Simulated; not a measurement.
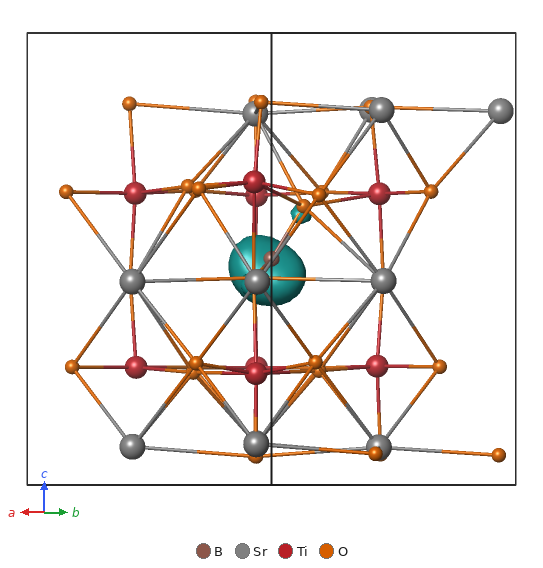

The picture shows: B on a strontium site in Sr3Ti2O7 (48-site supercell, relaxed). Spin density (up less down): teal surfaces at +0.1, none at −0.1 e/Å³, in the supercell (defect at the centre) seen along [110].

Host space group I4/mmm; k mesh 2×2×1, Gaussian smearing of 0.05 eV; spin-polarised. The whole host distorts in the relaxation (its database cell isn't a minimum at this level), so more than the defect changes. The B atom has relaxed 1.3 Å away from where it was put; distances are from its end position. Periodic copies of the defect are only 7.8 Å apart, so its states may overlap. The defect started at one place with small seeded moments; other sites and spin states weren't tried.

Level of theory: DFT PBE, scalar-relativistic, plane waves, PAW.

In a PAW calculation such maps are meaningful between the atoms, not at the nuclei.

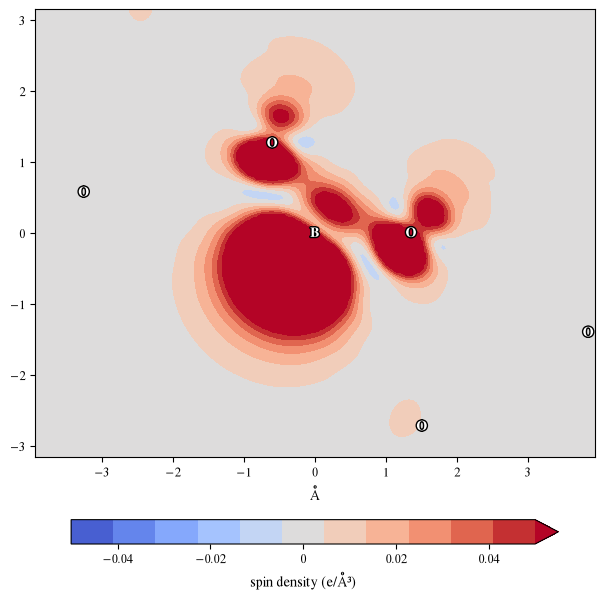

Second picture: a map on a plane through the defect site (centre) and two of its neighbours; periodic copies of the defect may show near the edges.

What does the spin density show?

The supercell carries 1.0 μB.
- The unpaired spin is localised: about 95 % of it stands above the even share that like atoms far from the site hold, and about 80 % lies on the three atoms within 1.6 Å of the site, out of 48. The largest shares are on the B atom at the site (65 %) and two O atoms 1.4 Å from the site (15 % together).
- Shares are sums over atomic cells sized by the Bader volumes, so neighbours' cells catch the tails of the central atom's orbitals, and their own moments can be near zero or opposite.

Timing: 3 timed runs behind this (inputs of 48 atoms) took 16 s to 21 min of wall time each, on 4 threads of Arm Neoverse N1. Launch command: `dft run input.yaml --threads 4 --pin off --max-ram 10240MiB --backend cpu --events-out ev --progress --plain --runs-dir out`. The machines were shared, and the program was a development build.
